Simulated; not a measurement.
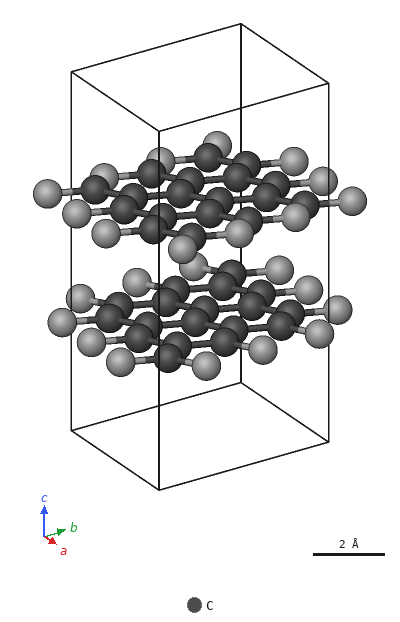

The input geometry (ball-and-stick view of the 3 × 3 repeat of the cell, with the vacuum cut short, seen slightly off an axis; neighbours outside the cell are drawn fainter). An atom can appear more than once, as a periodic image.

**Run report: C, single-point calculation**

System: C (slab, 4 atoms in the cell).
Method: DFT PBE+D3(BJ), scalar-relativistic, plane waves, PAW, PAW set soft_1, no spin polarisation.

The structure derives from an entry of the Crystallography Open Database.

Input:
```yaml
crystal:
  lattice:
    - [2.4656524409, 0.0, 0.0]
    - [-1.2328262205, 2.1353176508, 0.0]
    - [0.0, 0.0, 17.5000663883]
  atoms:
    - { symbol: C, position: [0.6666666667, 0.3333333333, 0.2571437784] }
    - { symbol: C, position: [0.3333333333, 0.6666666667, 0.2571418816] }
    - { symbol: C, position: [0.8333333333, 0.6666666667, 0.4548592109] }
    - { symbol: C, position: [1.1666666667, 0.3333333333, 0.4548573141] }
basis:
  ecutwfc: 420
kpoints:
  mp_grid: { grid: [15, 15, 1] }
hamiltonian:
  xc: pbe
  pseudopotentials: { kind: paw, paw: { folder: soft_1 } }
  dispersion: d3bj
scf:
  occupations: { method: gaussian, width: 0.1 }
output:
  forces: true
  eigenvalues: true
efield:
  axis: 3
  dipole_correction: true
  ramp_width: 0.04
```

Launch command:
```bash
dft run input.yaml --threads 1 --pin off --max-ram 3072MiB --backend cpu --events-out ev --progress --plain --runs-dir out
```

Log:
```
Warning: the atoms were moved onto the symmetric positions of the space group found under crystal.symmetry.tolerance 1.0e-5 (fractional; no operation is sought that the atoms, as they stand in a round, miss by more than twice it, and no atom is moved by as much as it), and the run uses the moved positions. Before a round's move an operation carried an atom to 3.32e-5 Å from where it should land, the largest such distance. Atom 0 (counting from 0) moved farthest, by 1.66e-5 Å; the longest move in fractions of the cell, of whichever atom, is 0.09 of the tolerance, in 1 round. To run the atoms as typed, lower crystal.symmetry.tolerance until the operations that they miss are no longer found, or set crystal.symmetry.detect: false (a key that needs symmetry detection or time reversal refuses this as the deck is read). The positions used, in the order of the run's atom list: position: [0.6666666666500001, 0.3333333333, 0.25714283000000004]; position: [0.33333333335, 0.6666666667, 0.25714283000000004]; position: [0.83333333335, 0.6666666667, 0.4548582625]; position: [1.16666666665, 0.3333333333, 0.4548582625]; The lattice was moved too: crystal.lattice keeps the space group found at crystal.symmetry.tolerance 1.0e-5 only nearly: the operation that it misses by the most changes a squared length by the fraction 4.68e-11. The run uses the lattice that is a stretch of the typed one, with no rotation, onto the one that keeps every operation to a double's rounding (on a very oblique basis the stretch itself rounds by more); the deck's lattice vector that moved farthest moved by 2.89e-11 Å. To run the lattice as typed, set crystal.symmetry.detect: false, as for the atoms. crystal.lattice made exact, in Å and degrees: [[2.4656524409, 2.8867535779013515e-11, 0.0], [-1.232826220475, 2.135317650785566, 0.0], [0.0, 0.0, 17.5000663883]]. Pasted over the deck's crystal.lattice, beside positions in fractional coordinates, it runs the same cell (given as lengths and angles, that cell in the form's own orientation, a rigid turn of the misfit's size from the one run here, for which a checkpoint.post_process_only pass over this run's state can be refused: where this run relaxes nothing, give such a pass this deck's own crystal.lattice, as typed; behind a relaxation, as crystal.lattice, the state's own cell, identity.cell in its checkpoint.json), and a matrix so pasted ends this notice, except on a very skew basis of the lattice, where the rounding of the pasted numbers themselves can read as a misfit: the cell is then moved again, and that move is told again. The lattice as run is in this notice's lattice.as_run_ang field (Run.prep()["deck_notices"] in Python, the deck_notice line of an events file, deck_notices of dft run --dry-run=json, or deck_notices in record.json in the deck's checkpoint.write directory).
Engine: dft, aarch64-unknown-linux-gnu
Pseudopotentials: kind: paw
Pseudopotential: C, paw, valence charge 4, recommended cutoff 420 eV (normal), [file]
Functional definition: PBE
  parameter kappa = 0.804
  parameter beta = 0.06672455060314922
  exchange = pbe_x(kappa = kappa, mu = beta*pi^2/3)
  correlation = pbe_c(beta = beta)
Crystal: 4 atoms, lattice volume = 92.137 Å³
Basis set: ecut = 420 eV, 1745 PW (Γ), exchange–correlation on 36×36×240 points (8 copies of the dense FFT grid, shifted against one another)
Bands: 12, of which v1, the nominal top of the filled ones, is band 8 counted from 1 (7 counted from 0)
Symmetry: 4 space group operations
k-points: 64 of 225
Non-local potential: C, projectors of the file, l = 0: 2, l = 1: 2, l = 2: 1
PAW form: soft (Blöchl's): semilocal exchange-correlation on the pseudo side does not see the compensation charge
PAW one-centre angular grid: C, 110 points (default); XC on 64 Gauss nodes
Initial density: superposition of atomic densities (neutral atoms: chi_scale 0, normalization atom)
Initial wavefunctions: pseudopotential atomic-orbital guess
Functional: x = pbe(κ = 0.804, μ = 0.2195149727645171), c = pbe(β = 0.06672455060314922)
SCF iter   1: F=—  HF=-1006.459256 eV  |F-HF|=—  |Δ(HF+E_count)|=         —  Δρ=7.90e-2  dr2=5.16e0  ethr=3.10e-3  p=-0.000 e·Å  D=-2.24e-7 V/Å  ΔV_dip=0.00 eV  dr2_dipole=6.83e-8  V_vac-E_F(+/−)=8.27/8.27 eV  ⟨swp⟩=6.4  Hψ=5297  notcnv=0
efield: sawtooth ramp at fractional position 0.8360 (placed from the atoms, in the widest stretch of the axis that holds none; the zero of the levels goes with the place), width 0.0400; the density the first Hamiltonian is built on has a dipole p = -0.000 e·Å; the dipole correction subtracts the counter field D = -2.24e-7 V/Å, which shifts the + side's vacuum level by +0.00 eV against the − side's; the planar-averaged density in the ramp window peaks in size at 2.5e-7 e/Å³
preconditioner: auto → LDOS  [insulator: Δε(μ)=0.141 eV  Ē_g=16.293 eV  σ=0.100 eV  W_gap=0.68  n_scr=10 (ndim 8)  ℏωp=15.5 eV  f_vac=0.570  D(μ)=0.12/eV (n_scr^D=2)  ε∞_Penn≈1.9  β→1.0]
SCF iter   2: F=—  HF=-1004.645756 eV  |F-HF|=—  |Δ(HF+E_count)|=    1.81e0  Δρ=2.95e-2  dr2=9.32e-1  ethr=3.10e-3  p=-0.001 e·Å  D=-2.66e-3 V/Å  ΔV_dip=0.05 eV  dr2_dipole=5.90e-5  V_vac-E_F(+/−)=2.47/2.43 eV  ⟨swp⟩=4.0  Hψ=2739  notcnv=0
SCF iter   3: F=—  HF=-1004.224911 eV  |F-HF|=—  |Δ(HF+E_count)|=   4.21e-1  Δρ=2.42e-3  dr2=1.86e-2  ethr=3.10e-3  p=0.001 e·Å  D=2.83e-3 V/Å  ΔV_dip=-0.05 eV  dr2_dipole=7.06e-5  V_vac-E_F(+/−)=4.56/4.61 eV  ⟨swp⟩=3.2  Hψ=2155  notcnv=0
SCF iter   4: F=—  HF=-1004.222912 eV  |F-HF|=—  |Δ(HF+E_count)|=   2.00e-3  Δρ=1.82e-3  dr2=1.42e-2  ethr=1.16e-4  p=-0.001 e·Å  D=-2.32e-3 V/Å  ΔV_dip=0.04 eV  dr2_dipole=5.82e-5  V_vac-E_F(+/−)=4.16/4.12 eV  ⟨swp⟩=3.6  Hψ=1987  notcnv=0
SCF iter   5: F=—  HF=-1004.219393 eV  |F-HF|=—  |Δ(HF+E_count)|=   3.52e-3  Δρ=7.08e-4  dr2=2.20e-3  ethr=8.87e-5  p=-0.000 e·Å  D=-9.41e-4 V/Å  ΔV_dip=0.02 eV  dr2_dipole=9.12e-6  V_vac-E_F(+/−)=4.22/4.21 eV  ⟨swp⟩=2.0  Hψ=1023  notcnv=0
SCF iter   6: F=—  HF=-1004.218885 eV  |F-HF|=—  |Δ(HF+E_count)|=   5.08e-4  Δρ=9.39e-5  dr2=3.95e-5  ethr=1.37e-5  p=-0.000 e·Å  D=-1.15e-4 V/Å  ΔV_dip=0.00 eV  dr2_dipole=1.90e-7  V_vac-E_F(+/−)=4.26/4.26 eV  ⟨swp⟩=2.2  Hψ=1103  notcnv=0
SCF iter   7: F=—  HF=-1004.218880 eV  |F-HF|=—  |Δ(HF+E_count)|=   5.48e-6  Δρ=2.30e-5  dr2=3.62e-7  ethr=2.47e-7  p=-0.000 e·Å  D=-3.01e-5 V/Å  ΔV_dip=0.00 eV  dr2_dipole=3.09e-9  V_vac-E_F(+/−)=4.27/4.27 eV  ⟨swp⟩=2.4  Hψ=1219  notcnv=0
SCF iter   8: F=—  HF=-1004.218880 eV  |F-HF|=—  |Δ(HF+E_count)|=   7.96e-8  Δρ=6.99e-6  dr2=1.13e-7  ethr=6.25e-10  p=0.000 e·Å  D=5.98e-5 V/Å  ΔV_dip=-0.00 eV  dr2_dipole=1.31e-8  V_vac-E_F(+/−)=4.27/4.27 eV  ⟨swp⟩=10.3  Hψ=5488  notcnv=0
SCF iter   9: F=-1004.218880 eV  HF=-1004.218880 eV  |F-HF|=1.32e-8  |Δ(HF+E_count)|=   2.87e-8  Δρ=3.04e-6  dr2=1.41e-8  ethr=6.25e-10  p=-0.000 e·Å  D=-1.47e-5 V/Å  ΔV_dip=0.00 eV  dr2_dipole=3.56e-9  V_vac-E_F(+/−)=4.27/4.27 eV  ⟨swp⟩=6.7  Hψ=3475  notcnv=0
SCF 1 converged in 9 iterations: F = -1004.218880 eV  dr2 = 1.41e-8
  greatest PAW one-centre occupation: 0.673 electrons in one spin orbital (limit 2), on the C atom at site 1 (counted from 0), in its partial waves of l = 0
SCF converged after 9 iterations
Free energy (F): -1004.218880 eV
Harris-Foulkes:  -1004.218880 eV  (|F-HF|=1.32e-8)
Internal energy: -1004.218461 eV  (E = F + TS)
E sigma→0 (E₀):  -1004.218671 eV
Entropy (-TS):   -0.000419 eV (-0.105 meV/atom)
Fermi energy:    0.055633 eV
Dipole field:    D = 0.000104 V/Å  (p = 0.000053 e·Å, saw-weighted, corrected)
Work function:   Φ+ = 4.2712 eV   Φ− = 4.2731 eV
Levels:          The Fermi level and band energies are counted from a zero that moves with the ramp; work functions are not
--- Per-component energies (eV) ---
  E_band       = -145.319113
  E_kinetic    = 353.955294
  E_local      = -5970.009553  (includes V_loc(G=0)·N_el)
  E_nonlocal   = 93.739787
  E_hartree    = 2819.794539
  E_xc         = -187.784294
  E_vxc        = -231.235530  (∫ρ·V_xc dr)
  E_paw        = -400.388557  (= ΣΔE_a)
  E_vpaw       = -31.358603  (= ΣTr[D̂ρ^β])
  E_aug_tail   = 0.000065  (compensation charges beyond the density's cutoff)
  E_efield     = 0.000000  (sawtooth field / dipole correction)
  E_vefield    = 0.000000  (∫n·V_field dr)
  E_ewald      = 2286.943770
  E_disp       = -0.469512  (pairwise vdW)
  E_smearing   = -0.000419  (= −TS)
  E_closure    = -0.000000  (closes the sum)
  Σ components = -1004.218880   (vs F -1004.218880, Δ=0.00e0)
--- Forces (eV/Å), atoms counted from 1 ---
  atom   1  C     -0.00000000     0.00195241     0.00609392
  atom   2  C      0.00000000    -0.00195241     0.00609392
  atom   3  C      0.00000000    -0.00201061    -0.00615303
  atom   4  C     -0.00000000     0.00201061    -0.00615303
  max |Σ_I F_I| component: 1.18e-4 eV/Å
--- Band table (eV; the first three rows and the last of 64) ---
  k-point 0: bands = ["-19.5197", "-19.4015", "-7.9667", "-7.1347", "-2.9780", "-2.9741", "-2.9696", "-2.9647", "3.4414", "3.9036", "4.8054", "6.5889"]
  k-point 1: bands = ["-19.4144", "-19.2970", "-7.8395", "-7.0108", "-3.4010", "-3.3929", "-3.2009", "-3.1870", "3.5829", "4.0463", "4.9483", "6.7239"]
  k-point 2: bands = ["-19.0992", "-18.9841", "-7.4600", "-6.6414", "-4.5341", "-4.5174", "-3.7660", "-3.7504", "4.0073", "4.4739", "5.3770", "7.1142"]
  k-point 63: bands = ["-15.7268", "-15.6376", "-10.1921", "-10.1363", "-8.2437", "-8.2060", "-3.5338", "-2.9036", "3.2512", "3.7232", "8.6264", "9.0430"]
```

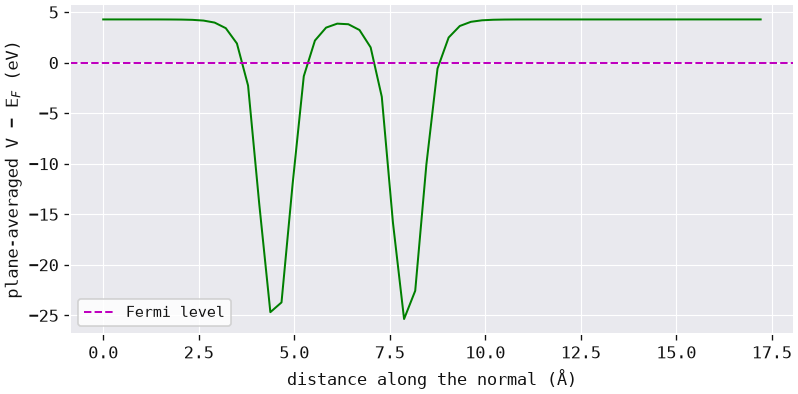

Plane average of the electrostatic potential energy of an electron across the cell, from the Fermi level. The vacuum level lies 4.27 eV above the Fermi level.

Key numbers:

```tsv
quantity	value
outcome	converged
electrons treated	16
free energy	−1004.2189 eV
vacuum level above the Fermi level, top face	4.27 eV
vacuum level above the Fermi level, bottom face	4.27 eV
Fermi energy	0.056 eV
gap on the k-point mesh	0.19 eV
vacuum level above the Fermi level (upper face)	4.27 eV
largest force (length of the vector)	0.006 eV/Å
hardware	1 thread of Arm Neoverse V1, 24 GiB of memory available, shared host
wall time	10 s
peak memory	0.35 GiB
```

Remarks:

Warnings of the run: the structure was made exactly symmetric.
